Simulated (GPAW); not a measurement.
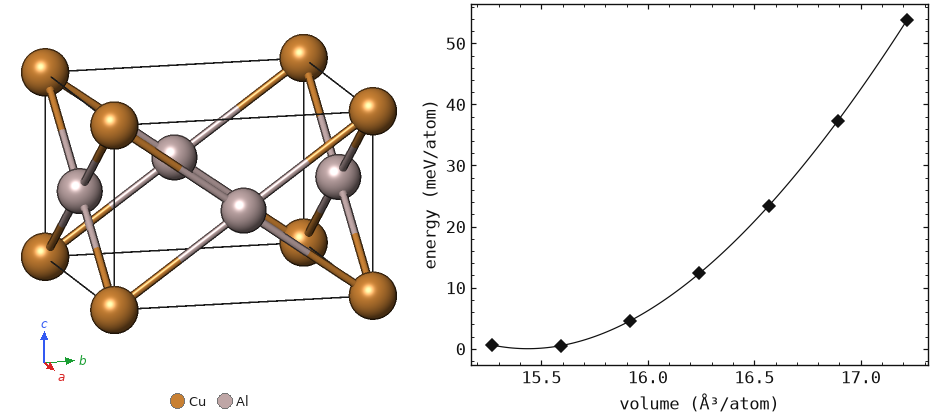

Energy against volume for Al₂Cu, space group P4/mmm (No. 123). The conventional cell is drawn beside the plot.

A third-order Birch–Murnaghan fit gives V0 = 15.44 Å³/atom, B0 = 104 GPa and B′ = 4.8. The energy is 0.61 meV/atom at volume 15.27 Å³/atom and 53.79 meV/atom at 17.22 Å³/atom; the lowest computed point is at volume 15.59 Å³/atom (0.50 meV/atom), and no other minimum shows.

Computed with GPAW 26.7.0: PAW DFT in plane waves, on a grid or in atomic orbitals, no spin polarisation; energies at scaled volumes of the given cell, shape and fractions fixed, counted from the fit's minimum, third-order Birch-Murnaghan fit. Level: LDA.

- k mesh: 7×7×9
- occupations: Fermi–Dirac
- smearing width: 0.05 eV
- potentials: GPAW PAW data sets (gpaw data 1.2.1)
- wave cutoff: 600 eV
- program settings: basis pw

The given structure:
```cif
data_structure
_symmetry_space_group_name_H-M 'P 1'
_symmetry_Int_Tables_number 1
_cell_length_a 4.1052
_cell_length_b 4.1052
_cell_length_c 2.8913
_cell_angle_alpha 90.000
_cell_angle_beta 90.000
_cell_angle_gamma 90.000
_cell_volume 48.73
loop_
_atom_site_label
_atom_site_type_symbol
_atom_site_fract_x
_atom_site_fract_y
_atom_site_fract_z
_atom_site_occupancy
Cu1 Cu 0.00000 0.00000 0.00000 1
Al1 Al 0.00000 0.50000 0.50000 1
Al2 Al 0.50000 0.00000 0.50000 1
```

Keep in mind: the atomic fractions, and in a volume scan the shape, are frozen while scaling, which makes layered, chain and framework solids too stiff.

Timing: the LDA equation of state behind this (3 atoms in its input) needed 4.5 min of wall time on one thread of Intel Xeon Platinum 8259CL (Skylake/Cascade Lake). The host was shared with other jobs, which can slow a run.
